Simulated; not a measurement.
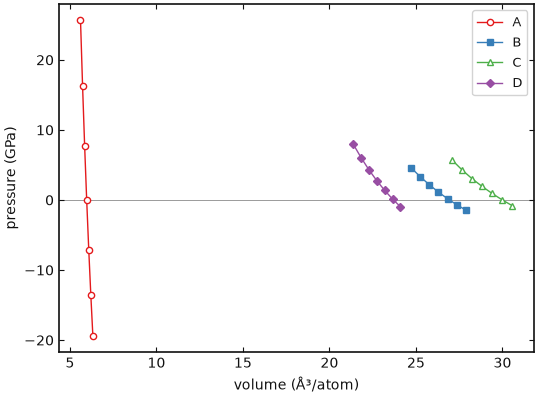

The plot gives the computed pressure against volume, with one curve for each compound, for BN, GaAs, GaSb and MgSe (all in space group P6_3mc (No. 186)). The labels are replaced by letters.

Computed with an electronic-structure code: plane-wave DFT, no spin polarisation; energies at scaled volumes of the given cell, shape and fractions fixed, counted from the fit's minimum, third-order Birch-Murnaghan fit. Level: PBE.

```csv
setting,value
occupations,Fermi–Dirac
smearing width,0.05 eV
potentials,built-in PAW
wave cutoff,420 eV
density cutoff,1680 eV
```

Question: Which letter stands for which compound?

Answer: A: BN; B: MgSe; C: GaSb; D: GaAs.

Note: shape and atomic fractions are frozen while scaling, which makes layered, chain and framework solids too stiff.

Run times: 4 timed runs behind this (PBE equation of state; inputs of 4 atoms) took 9 to 57 s of wall time each, on 1 to 2 threads of various Arm Neoverse and Intel Xeon processors. The hosts were shared, so the times are rough. The program was a development build.
